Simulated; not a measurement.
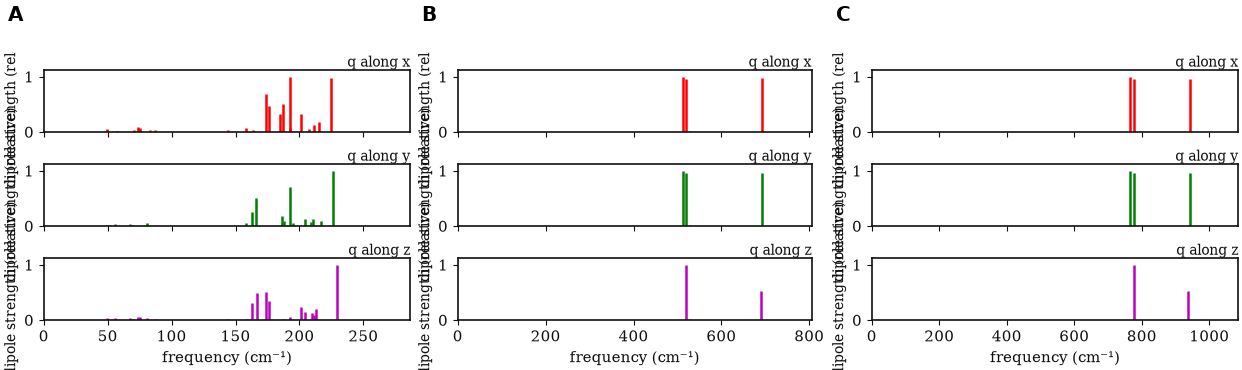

Each panel shows the polar optical modes, transverse and longitudinal, for each direction of approach to the zone centre for one of these solids: GaN, P6_3mc (No. 186), 11.8 Å³/atom; SiC, P6_3mc (No. 186), 10.5 Å³/atom; ZnBr₂, P2_1 (No. 4), 33.5 Å³/atom.

Computed with an electronic-structure code: optical phonons of an insulator on the approach to the zone centre along x, y and z with the field of polar modes, imaginary frequencies are negative; plane waves with PAW datasets. Level: PBE, no spin polarisation.

Question: Match the panels to the solids.

Answer: A is ZnBr₂ (strongest line at 226.4, highest clear line at 229.2 cm⁻¹); B is GaN (strongest line at 518.9, highest clear line at 692.1 cm⁻¹); C is SiC (strongest line at 776.2, highest clear line at 942.6 cm⁻¹).

For GaN, limits of the calculation: response not fully shown to be converged on the k mesh.

Time and hardware: 3 timed runs behind this (PBE phonon) took 4.1 to 9.9 min of wall time each, on 1 to 4 threads of AMD EPYC 9R45 (Zen 5) or Arm Neoverse V2. The hosts were shared, and the program was a development build.
